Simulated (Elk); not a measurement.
Consider this structure.

```cif
data_structure
_symmetry_space_group_name_H-M 'P 1'
_symmetry_Int_Tables_number 1
_cell_length_a 3.5836
_cell_length_b 3.5836
_cell_length_c 3.5836
_cell_angle_alpha 90.000
_cell_angle_beta 90.000
_cell_angle_gamma 90.000
_cell_volume 46.02
loop_
_atom_site_label
_atom_site_type_symbol
_atom_site_fract_x
_atom_site_fract_y
_atom_site_fract_z
_atom_site_occupancy
Dy1 Dy 0.50000 0.50000 0.50000 1
Al1 Al 0.00000 0.00000 0.00000 1
```

**What crystal do these data define?**

The stoichiometry is DyAl. Space group Pm-3m (No. 221), lattice primitive cubic. Its structure type: caesium chloride (CsCl, B2) type. One cell contains 1 Dy, 1 Al, 2 atoms in all. Each Dy has eight Al in a cubic arrangement at 3.10 Å. Al is coordinated by eight Dy in a cubic arrangement at 3.10 Å. The bonds build a three-dimensional framework.

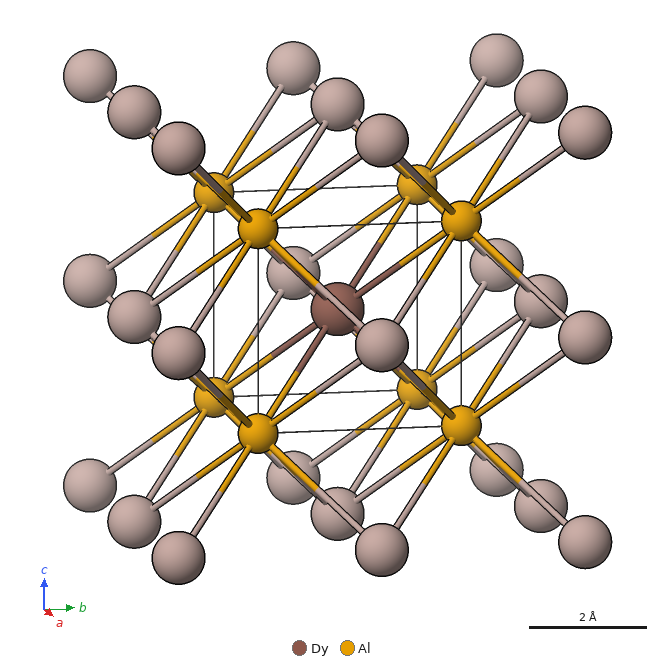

This ball-and-stick model is shown slightly off an axis. The parallelepiped is the conventional unit cell. Atoms just outside the outline that bond to atoms inside are added, in fainter colours.

It derives from a structure listed in the Materials Project. Earlier steps of the study may have refined or changed the cell and positions. It went into a calculation with Elk.

Run time: the Elk run behind this (2 atoms in its input) took 3 min of wall time on one thread (processor not recorded). The command was `OMP_NUM_THREADS=1 elk`.
